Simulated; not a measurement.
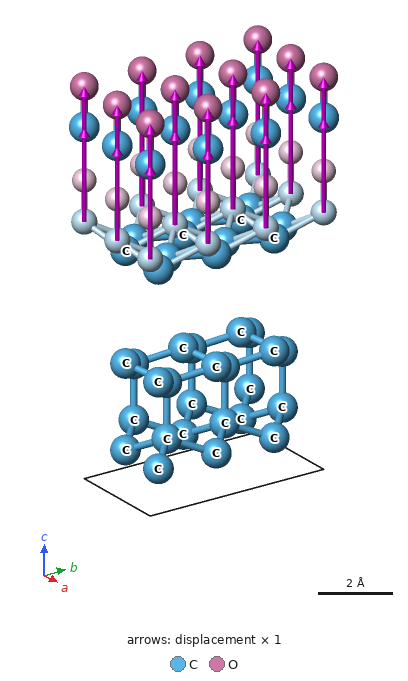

This is a constrained relaxation of a slab of composition C7O (cut from the P6_3/mmc phase). The starting structure is drawn faded, the final one solid; purple arrows show the displacements, at their true length.

Style: ball-and-stick. Shown: the 2 × 3 repeat of the cell, outlined in the plane, without the vacuum, slightly off an axis.

Case: CO put at a hollow C-C site. The slab is the (0 0 1) face of C with CO on it. 3 atoms are held fixed.

Level of theory: DFT PBEsol, scalar-relativistic, plane waves, PAW. Set-up: plane-wave cutoff 420 eV; k-point mesh 12 × 12 × 1; occupations gaussian; smearing width 0.05 eV; no spin polarisation; dipole correction; atoms relaxed in a fixed cell; force threshold 0.03 eV/Å; at most 70 steps.

**What happened in the run?**

The largest moves, 2.63 Å, are those of C and O atoms. By element the largest moves are C 2.63 Å, O 2.62 Å. The lattice vectors keep their values. Among the contacts that change: C–C 1.572 → 3.548 Å, C–O 1.150 → 1.134 Å. Near contacts open: C–C (1.57 → 3.54 Å), C–C (1.57 → 3.55 Å). After 16 geometry steps the energy has fallen by 11.491 eV per cell of the calculation. Largest force component left free by the constraints: 9.3 eV/Å at the start, 0.0065 eV/Å at the end.

Limits of the set-up: the periodic images lie only 2.5 Å apart, so the values are limited by the cell's size.

Time and hardware: the PBEsol relaxation behind this (8 atoms in its input) needed 81 s of wall time on one thread of Intel Xeon 6975P-C (Granite Rapids), with a peak memory of 0.41 GiB. Launch command: `dft run input.yaml --threads 1 --pin off --max-ram 2560MiB --backend cpu --events-out ev --progress --plain --runs-dir out`. The host was shared, and the program was a development build.
